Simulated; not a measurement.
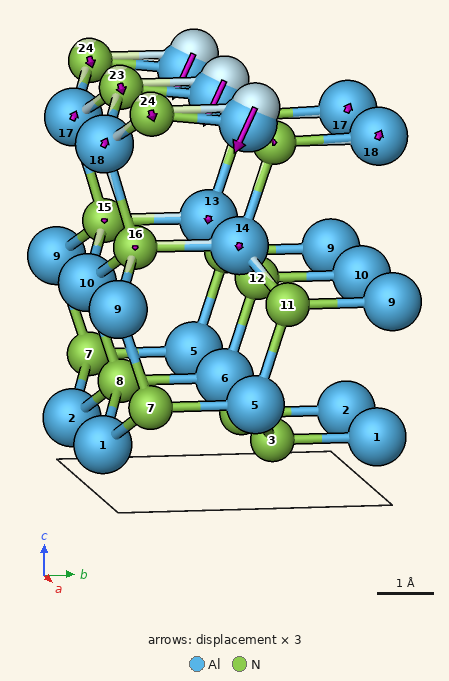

This is a constrained relaxation of a slab of composition AlN (cut from the P6_3mc phase). The starting structure is drawn faded, the final one solid; purple arrows show the displacements, 3 times their true length.

The picture is a ball-and-stick view of the cell of the calculation, outlined in the plane, without the vacuum (origin shifted), seen slightly off an axis.

Case: clean slab, lower planes held. The slab is the (1 0 0) face of AlN. 12 atoms are held fixed.

The calculation used DFT PBE, scalar-relativistic, plane waves, PAW. (plane-wave cutoff 420 eV; k-point mesh 3 × 3 × 1; occupations gaussian; smearing width 0.05 eV; no spin polarisation; dipole correction; atoms relaxed in a fixed cell; force threshold 0.03 eV/Å; at most 70 steps)

Q: What happened in the run?

A: After 5 geometry steps the energy has fallen by 1.071 eV per cell of the calculation. Largest force component left free by the constraints: 1.9 eV/Å at the start, 0.0055 eV/Å at the end. The largest moves, 0.31 Å, are those of Al atoms. Largest moves by element: Al 0.31 Å, N 0.08 Å. The lattice vectors keep their values. Some distances before and after: Al–N 1.915 → 1.773 Å, Al–N 1.902 → 1.984 Å, Al–N 1.902 → 1.840 Å, Al–N 1.902 → 1.881 Å. Bond angles that change, for instance: Al–N–Al 110.7° → 100.7°, N–Al–N 108.2° → 116.5°, Al–N–Al 110.7° → 116.6°. Cost: 95 s on 2 threads of Arm Neoverse V1, with other jobs on the host, peak memory 0.91 GiB.
